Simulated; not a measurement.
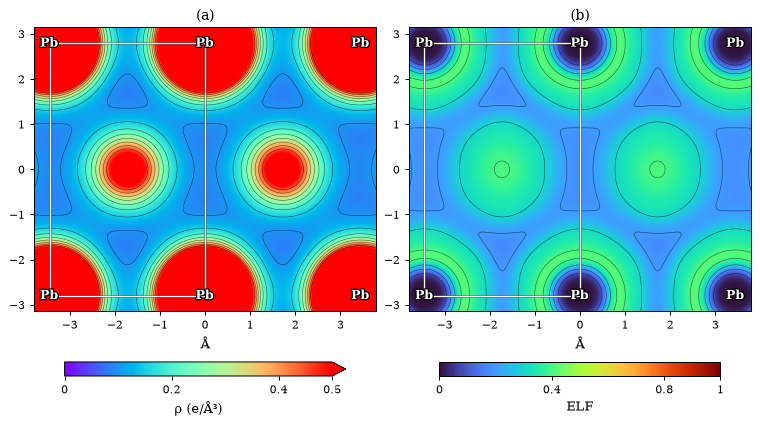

The picture shows: Pb. (a) valence charge density (pseudo); (b) ELF on the (010) plane of the conventional cell.

Space group Cmcm; computed pressure about 5 GPa in this cell.

Computed with an electronic-structure code, Kohn-Sham DFT of a periodic cell, PBE, built-in PAW.

The density is the valence pseudo-density of a PAW calculation; it isn't the true density close to the nuclei.

**What do the fields say about this system?**

The section cuts through Pb sites. Pb–Pb (3.45 Å): ρ is about 0.13 e/Å³ halfway; the ELF is about 0.20 at the midpoint: no shared electron pair shows on this line. Between the atoms the lowest density in this plane is 0.09 e/Å³.

**Does the calculation make it a metal, or give it a gap?**

It has no gap at the Fermi level at this level of theory.

The PBE relaxation behind this (2 atoms in its input) took 3.4 s of wall time on 2 threads of Arm Neoverse V2, with a peak memory of 0.36 GiB. The host was shared with other jobs. The program was a development build.
